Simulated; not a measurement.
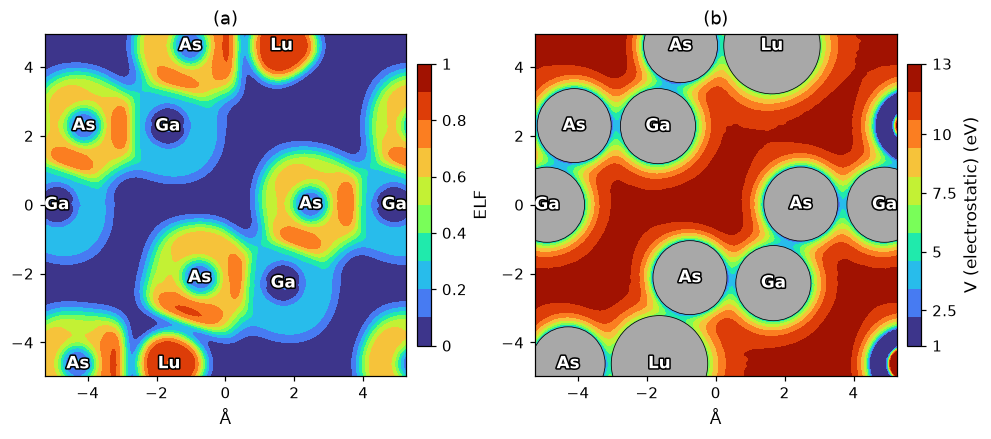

LuGa15As16 (cell with a defect). (a) electron localisation function; (b) electrostatic potential (local pseudopotential plus Hartree) felt by an electron on the (101̄) plane of the calculation cell. Grey discs cover the atomic cores in the potential map.

All numbers below come from DFT PBEsol, scalar-relativistic, plane waves, PAW.

In a PAW calculation such maps are meaningful between the atoms, not at the nuclei.

The calculation's input:

```
crystal:
  lattice:
    - [5.6578590059, -5.6578590059, 5.6578590059]
    - [-5.6578590059, -5.6578590059, -5.6578590059]
    - [5.6578590059, 5.6578590059, -5.6578590059]
  atoms:
    - { symbol: Lu, position: [0.25, 0.25, 0.5] }
    - { symbol: Ga, position: [0.5, 0.25, 0.25] }
    - { symbol: Ga, position: [0.5, 0.0, 0.5] }
    - { symbol: Ga, position: [0.75, 0.25, 0.0] }
    - { symbol: Ga, position: [0.75, 0.0, 0.25] }
    - { symbol: Ga, position: [0.75, 0.75, 0.5] }
    - { symbol: Ga, position: [0.0, 0.25, 0.75] }
    - { symbol: Ga, position: [0.0, 1.0, 0.0] }
    - { symbol: Ga, position: [0.0, 0.75, 0.25] }
    - { symbol: Ga, position: [0.0, 0.5, 0.5] }
    - { symbol: Ga, position: [0.25, 0.0, 0.75] }
    - { symbol: Ga, position: [0.25, 0.75, 0.0] }
    - { symbol: Ga, position: [0.25, 0.5, 0.25] }
    - { symbol: Ga, position: [0.5, 0.75, 0.75] }
    - { symbol: Ga, position: [0.5, 0.5, 0.0] }
    - { symbol: Ga, position: [0.75, 0.5, 0.75] }
    - { symbol: As, position: [0.5, 0.5, 0.75] }
    - { symbol: As, position: [0.75, 0.5, 0.5] }
    - { symbol: As, position: [0.75, 0.25, 0.75] }
    - { symbol: As, position: [0.0, 0.5, 0.25] }
    - { symbol: As, position: [0.0, 0.25, 0.5] }
    - { symbol: As, position: [0.0, 0.0, 0.75] }
    - { symbol: As, position: [0.25, 0.5, 0.0] }
    - { symbol: As, position: [0.25, 0.25, 0.25] }
    - { symbol: As, position: [0.25, 0.0, 0.5] }
    - { symbol: As, position: [0.25, 0.75, 0.75] }
    - { symbol: As, position: [0.5, 0.25, 0.0] }
    - { symbol: As, position: [0.5, 0.0, 0.25] }
    - { symbol: As, position: [0.5, 0.75, 0.5] }
    - { symbol: As, position: [0.75, 0.0, 0.0] }
    - { symbol: As, position: [0.75, 0.75, 0.25] }
    - { symbol: As, position: [0.0, 0.75, 0.0] }
  host:
    lattice:
      - [0.0, 2.828929503, 2.828929503]
      - [2.828929503, 0.0, 2.828929503]
      - [2.828929503, 2.828929503, 0.0]
    atoms:
      - { symbol: Ga, position: [0.0, 0.0, 0.0] }
      - { symbol: As, position: [0.25, 0.25, 0.25] }
basis:
  ecutwfc: 420
  xc_grid: 2
kpoints:
  mp_grid: { grid: [2, 2, 2], shift: [0.5, 0.5, 0.5] }
hamiltonian:
  xc: pbesol
scf:
  occupations: { method: gaussian, width: 0.02 }
output:
  forces: true
  stress: false
  eigenvalues: true
  charged_corrections: { defect_position: [0.25, 0.25, 0.5] }
  write_density: true
  write_potential: true
  elf: true
  volumetric_format: npy
relax:
  adjacent_minimum: "off"
  f_tol: 0.03
  max_steps: 40
```

Command:

```sh
dft run input.yaml --threads 8 --pin off --max-ram 16384MiB --backend cpu --events-out ev --progress --plain --runs-dir out
```

The fields are those of the run's last geometry, not of the input's.

Question: Describe what can be read from this map.

Answer: Atoms in the plane: Lu, Ga and As. Ga–As (2.43 Å): the ELF peaks at about 0.80 between the atoms, as expected for a shared electron pair. Lu–As (2.65 Å): the ELF is about 0.50 at the midpoint. The features right at Lu lie inside the PAW spheres, where the map follows smoothed inner orbitals and isn't to be read closely. Outside the cores the potential energy rises away from the atoms and is highest about 2.2 Å from the nearest atoms; its zero is arbitrary.

Question: Does the calculation give a band gap?

Answer: It is gapped, with a Kohn–Sham gap of 1.9 eV at the computed k-points, an upper bound to the gap of this method.

Timing: the PBEsol relaxation behind this (32 atoms in its input) took 58 s of wall time on 8 threads of Arm Neoverse V1, with a peak memory of 2.3 GiB. The machine was shared with other jobs. The program was a development build.
